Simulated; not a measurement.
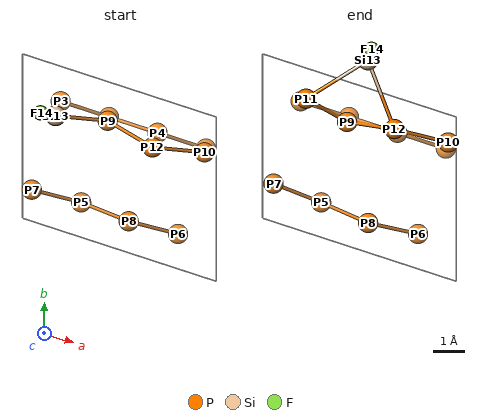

The structure of a slab of composition SiP12F (cut from the Cmce phase) before (left) and after (right) a constrained relaxation, at one scale.

Style: ball-and-stick. Shown: the cell of the calculation, outlined in the plane, without the vacuum, along the c axis.

Case: SiF put at a top P site. The slab is the (0 0 1) face of P with SiF on it. 6 atoms are held fixed.

All numbers below come from an electronic-structure code, DFT PBE+D3(BJ), scalar-relativistic, plane waves, PAW. Settings: plane-wave cutoff 420 eV; k-point mesh 5 × 6 × 1; occupations gaussian; smearing width 0.1 eV; no spin polarisation; dipole correction; atoms relaxed in a fixed cell; force threshold 0.03 eV/Å; at most 70 steps.

Q: What changed between the two?

A: Over 32 geometry steps the energy falls by 2.881 eV per cell of the calculation. The largest force component goes from 2 to 0.012 eV/Å. The F atom moves most: 3.86 Å at 70° to the normal (−c side). By element the largest moves are F 3.86 Å, Si 3.28 Å, P 0.79 Å. The cell stays as it was. Some distances before and after: P–Si 4.963 → 2.575 Å, P–Si 3.974 → 2.440 Å, P–Si 3.942 → 2.904 Å, P–P 2.955 → 3.365 Å. New bonds form, among them: P–Si (3.97 → 2.44 Å). Bond angles that change, for instance: P–Si–F 162.1° → 108.7°, P–P–Si 128.9° → 77.5°, P–P–P 98.8° → 86.2°. Cost: 10 min on 2 threads of Intel(R) Xeon(R) 6975P-C (Granite Rapids), with other jobs on the host, peak memory 1.4 GiB.

Limits of the set-up: the cell has an odd number of electrons but was run without spin polarisation; the periodic images lie only 5.4 Å apart, so the values are limited by the cell's size.
